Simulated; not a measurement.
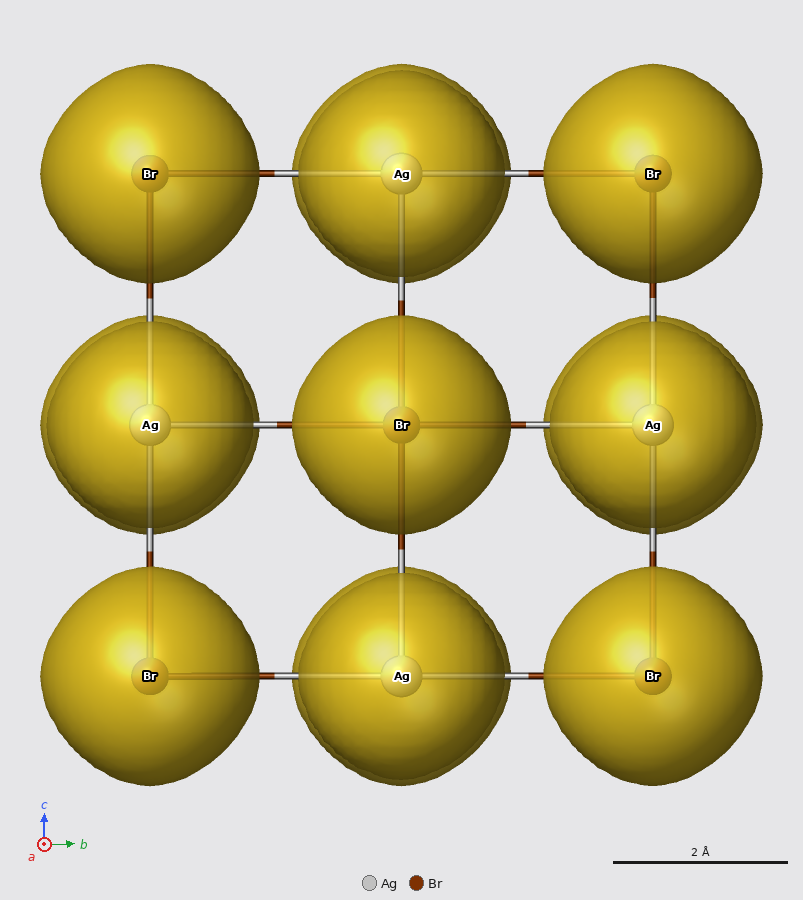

Figure 1: AgBr. Isosurface of the valence pseudo-density at 0.3 e/Å³ (yellow), seen along the a axis. Sticks mark near contacts.

Space group Fm-3m; a structure from a database of computed crystals, not necessarily the ambient phase; started from the database structure prototype, which need not be the ambient phase.

These are results of DFT, PBE, plane waves, PAW, not measurements.

**How is the density connected at this value?**

At this value the density breaks into separate islands; it holds about 85 % of the electrons treated as valence (semicore included). It bridges none of the near contacts. It is pinched off along the shortest Ag–Br (2.89 Å) contacts. On the grid the lowest density along these lines, outside the cores, is 0.21 e/Å³ (Ag–Br, 2.89 Å).

**Does the calculation make it a metal, or give it a gap?**

It is gapped, with a Kohn–Sham gap of 0.68 eV on the k-point mesh (the band edges may lie off the mesh, which would make the gap smaller).

Run time: the PBE band structure behind this (4 atoms in its input) needed 19 s of wall time on 2 threads of Arm Neoverse N1, with a peak memory of 0.47 GiB. The host was shared with other jobs. The program was a development build.
